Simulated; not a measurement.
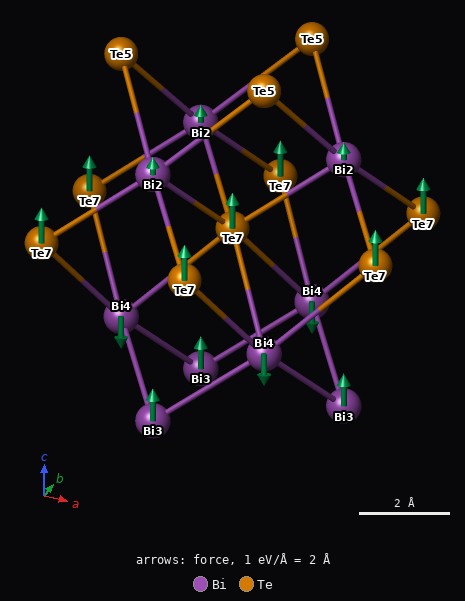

Starting geometry of solid Bi₄Te₃ (built on the measured structure type) with the computed forces as green arrows. A ball-and-stick model of the atoms within 5.0 Å of the atom that moves most (axes of the conventional cell (3 times the calculation's cell)), seen slightly off an axis. Lengths and directions refer to the drawn axes.

Computed with DFT, PBE-D3(BJ), plane waves, PAW.

Input
```yaml
crystal:
  lattice:
    - [2.2255, 1.2848930241, 13.9626666667]
    - [-2.2255, 1.2848930241, 13.9626666667]
    - [0.0, -2.5697860482, 13.9626666667]
  atoms:
    - { symbol: Bi, position: [0.7171666667, 0.7171666667, 0.7171666667] }
    - { symbol: Bi, position: [0.2828333333, 0.2828333333, 0.2828333333] }
    - { symbol: Bi, position: [0.146, 0.146, 0.146] }
    - { symbol: Bi, position: [0.854, 0.854, 0.854] }
    - { symbol: Te, position: [0.0, 0.0, 0.0] }
    - { symbol: Te, position: [0.4260333333, 0.4260333333, 0.4260333333] }
    - { symbol: Te, position: [0.5739666667, 0.5739666667, 0.5739666667] }
kpoints:
  mp_grid: { grid: [6, 6, 6] }
hamiltonian:
  xc: pbe
  dispersion: d3bj
scf:
  occupations: { method: fermi_dirac, width: 0.02 }
relax:
  f_tol: 0.005
  cell: {}
output:
  write_density: true
  write_potential: true
  elf: true
  volumetric_format: npy
```

Launched with:
```bash
dft run input.yaml --threads 2 --pin off --max-ram 29491MiB --backend cpu --events-out ev --progress --plain --runs-dir out
```

**Is this structure relaxed? If not, where do the atoms go?**

It isn't relaxed: the largest force vector, on Te atoms, is 0.42 eV/Å. The final displacements follow the starting forces only in part (cosine between the two patterns 0.83). The largest moves relative to the cell, 0.16 Å, are those of Te6 and Te7. Te7 goes along +c. Largest moves by element: Te 0.16 Å, Bi 0.11 Å. The volume changes by −1.1 %, with a = b 4.451 → 4.446 Å (−0.1 %), c 41.888 → 41.543 Å (−0.8 %). Near-neighbour distances that change, for instance: Bi4–Te7 3.404 → 3.512 Å, Bi2–Te5 3.328 → 3.243 Å, Bi2–Te7 3.119 → 3.083 Å, Bi3–Bi4 3.099 → 3.063 Å. Among the angles between lasting bonds that change: Te7–Bi4–Te7 81.7° → 78.5°, Bi4–Te7–Bi4 81.7° → 78.5°, Bi3–Bi4–Te7 173.0° → 170.0°. The space group stays R-3m (No. 166). The energy falls by 16.2 meV per atom in 6 accepted moves (7 points after the start). Largest force component: 0.42 eV/Å at the start, under 0.0001 eV/Å at the end. The pressure goes from −1.23 to 0.00 GPa. At 1 point the geometry stayed and the basis and grid were re-selected for the new cell (energy shift of 0.1 meV per atom at most each time).

Cost: the PBE-D3(BJ) relaxation behind this (7 atoms in its input) took 89 s of wall time on 2 threads of AMD EPYC 7R13 (Zen 3), with a peak memory of 0.91 GiB. The host was shared with other jobs. The program was a development build.
